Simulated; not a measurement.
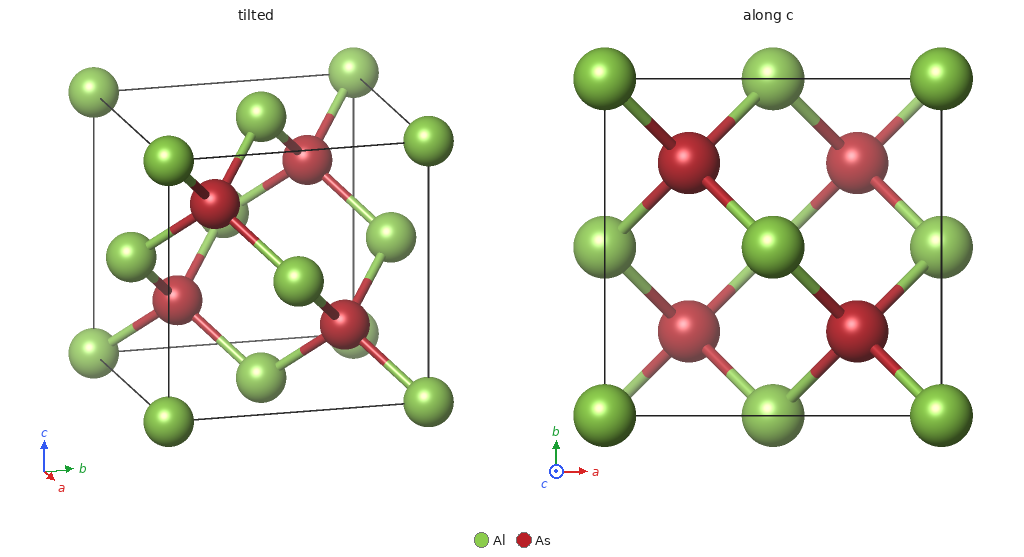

The crystal in a ball-and-stick representation, seen slightly off an axis and along the c axis. Atoms at the boundary of the conventional unit cell (the box) are drawn once for each face, edge or corner they touch. Cell: a = 5.73 Å, b = 5.73 Å, c = 5.73 Å, α = 90.00°, β = 90.00°, γ = 90.00°.

Provenance: a structure as deposited in the Crystallography Open Database. Earlier steps of the study, as a rule a relaxation of our own, may have changed the cell and positions, so they can lie some per cent off the listed ones. The program was used for an electronic-structure calculation on it.

What is this?

Answer. The stoichiometry is AlAs. Space group: F-43m (No. 216). Lattice: face-centred cubic. Type of structure: zinc blende (sphalerite type). Atoms per cell: 8 (4 Al, 4 As). Around each Al lie four As in a tetrahedral arrangement at about 2.5 Å. Each As atom has four Al in a tetrahedral arrangement at about 2.5 Å around it. The bonds build a three-dimensional framework.

The numbers come from DFT PBE, scalar-relativistic, plane waves, PAW, using 420 eV cutoff, k-points about 0.19 Å⁻¹ apart, Gaussian smearing of 0.05 eV, no spin polarisation.

What does the calculation say: metal or gapped?

Answer. A semiconductor at this level, with a gap of 1.50 eV, indirect.

Give the Bader charge of each element.

Answer. Al +1.95 e; As -1.95 e.

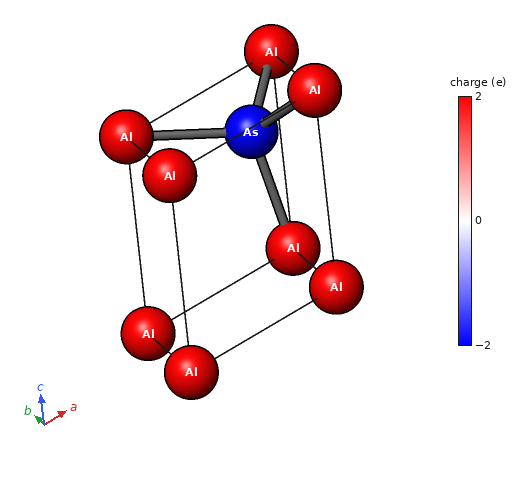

The atoms coloured by those charges. The run's cell of 2 atoms is drawn, so axes and origin can differ from the first picture.

Is the structure in equilibrium?

Answer. Yes. All forces vanish to within 0.01 eV/Å. The pressure is 0.0 GPa, close to zero.

Cost: a run of the PBE single point behind this (2 atoms in its input) took 15 s (wall time) on 2 threads of Arm Neoverse V2, with a peak memory of 0.34 GiB. Command: `dft run input.yaml --threads 2 --pin off --max-ram 2662MiB --backend cpu --events-out ev --progress --plain --runs-dir out`. The host was shared, so the time is rough. The program was a development build.
